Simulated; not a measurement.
System: SiC, space group P6_3mc (No. 186).

Starting cell:
```cif
data_structure
_symmetry_space_group_name_H-M 'P 1'
_symmetry_Int_Tables_number 1
_cell_length_a 3.0950
_cell_length_b 3.0950
_cell_length_c 15.1700
_cell_angle_alpha 90.000
_cell_angle_beta 90.000
_cell_angle_gamma 120.000
_cell_volume 125.85
loop_
_atom_site_label
_atom_site_type_symbol
_atom_site_fract_x
_atom_site_fract_y
_atom_site_fract_z
_atom_site_occupancy
Si1 Si 0.66667 0.33333 0.45830 1
Si2 Si 0.33333 0.66667 0.95830 1
Si3 Si 0.66667 0.33333 0.79170 1
Si4 Si 0.33333 0.66667 0.29170 1
Si5 Si 0.00000 0.00000 0.62500 1
Si6 Si 0.00000 0.00000 0.12500 1
C1 C 0.66667 0.33333 0.33330 1
C2 C 0.33333 0.66667 0.83330 1
C3 C 0.66667 0.33333 0.66670 1
C4 C 0.33333 0.66667 0.16670 1
C5 C 0.00000 0.00000 0.50000 1
C6 C 0.00000 0.00000 0.00000 1
```

How it was computed, with an electronic-structure code: plane-wave DFT, no spin polarisation; energies at scaled volumes of the given cell, shape and fractions fixed, counted from the fit's minimum, third-order Birch-Murnaghan fit. Level: PBE.

```json
{"setting": "k mesh", "value": "10×10×2"}
{"setting": "occupations", "value": "Fermi–Dirac"}
{"setting": "smearing width", "value": "0.05 eV"}
{"setting": "potentials", "value": "JTH PAW"}
{"setting": "wave cutoff", "value": "780 eV"}
{"setting": "density cutoff", "value": "6240 eV"}
```

Describe the result: the energy and pressure against volume. The volume takes the values 9.86, 10.07, 10.28, 10.49, 10.70, 10.91, 11.12 Å³/atom.

A third-order Birch–Murnaghan fit gives V0 = 10.47 Å³/atom, B0 = 213 GPa and B′ = 3.9. The energy is 26.48 meV/atom at volume 9.86 Å³/atom and 23.75 meV/atom at 11.12 Å³/atom; the lowest computed point is at volume 10.49 Å³/atom (0.01 meV/atom), and no other minimum shows. The pressure falls from 14.49 GPa at volume 9.86 Å³/atom to −11.26 GPa at 11.12 Å³/atom, and changes sign near 10.47 Å³/atom.

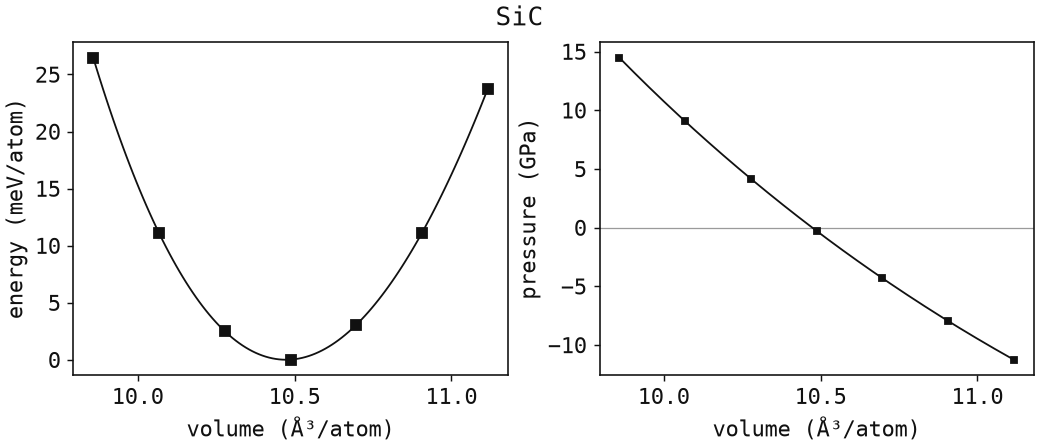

Limits of the calculation: the atomic fractions, and in a volume scan the shape, are frozen while scaling, which makes layered, chain and framework solids too stiff.

Timing: the PBE equation of state behind this (12 atoms in its input) took 3.5 min (wall time) on 2 threads of Intel Xeon at 2.5 GHz (Skylake/Cascade Lake). The host was shared, so the time is rough. The program was a development build.
